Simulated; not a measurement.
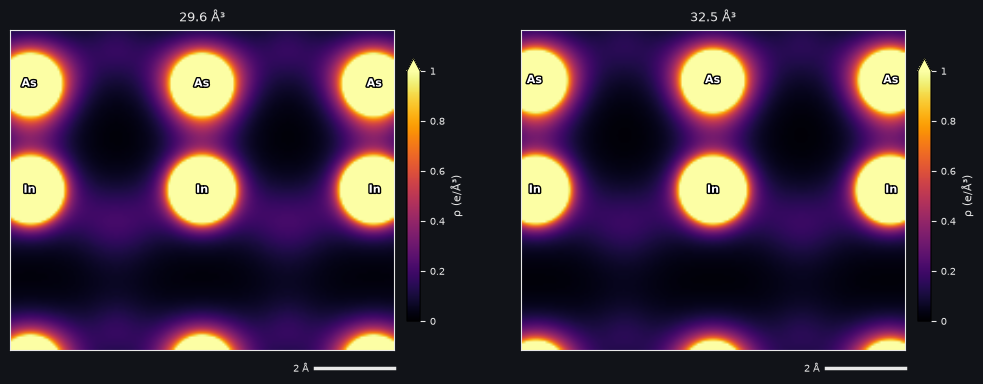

InAs. The valence electron density of cells scaled evenly to different volumes (given per atom above each panel), on the (010) plane of each (indices in the axes of the cell below), at one length scale and on one colour scale.

A structure from a database of computed crystals, not necessarily the ambient phase.

Method: DFT PBE, scalar-relativistic, plane waves, PAW.

The largest cell:

```cif
data_structure
_symmetry_space_group_name_H-M 'P 1'
_symmetry_Int_Tables_number 1
_cell_length_a 4.5071
_cell_length_b 4.5071
_cell_length_c 7.4009
_cell_angle_alpha 90.000
_cell_angle_beta 90.000
_cell_angle_gamma 120.000
_cell_volume 130.20
loop_
_atom_site_label
_atom_site_type_symbol
_atom_site_fract_x
_atom_site_fract_y
_atom_site_fract_z
_atom_site_occupancy
In1 In 0.66667 0.33333 0.50029 1
In2 In 0.33333 0.66667 0.00029 1
As1 As 0.66667 0.33333 0.87521 1
As2 As 0.33333 0.66667 0.37521 1
```

| volume (Å³/atom) | In–As contact in the plane (Å) | ρ at its midpoint (e/Å³) | pressure (GPa) | 
| --- | --- | --- | --- |
| 29.59 | 2.686 | 0.377 | 0.0 | 
| 31.37 | 2.741 | ? | ? | 
| 32.55 | 2.775 | 0.330 | −3.7 | 

### What values belong in the row with question marks?

Over the known rows ln ρ falls by 1.50 per Å of In–As distance (the line through the two), which gives 0.347 e/Å³ at 2.741 Å; the calculation gives 0.348 e/Å³. For the pressure, a straight line in volume between the neighbouring rows gives −2.2 GPa; the calculation gives −2.4.

Wall times with 4 atoms in the input: PBE fixed-volume relaxation (2 runs), 46 to 85 s each; PBE single point, 1.7 min. They ran on 2 threads of Arm Neoverse V1. Launch command: `dft run input.yaml --threads 2 --pin off --max-ram 5120MiB --backend cpu --events-out ev --progress --plain --runs-dir out`. This isn't a like-for-like benchmark. The hosts were shared, so the times are rough. The program was a development build.
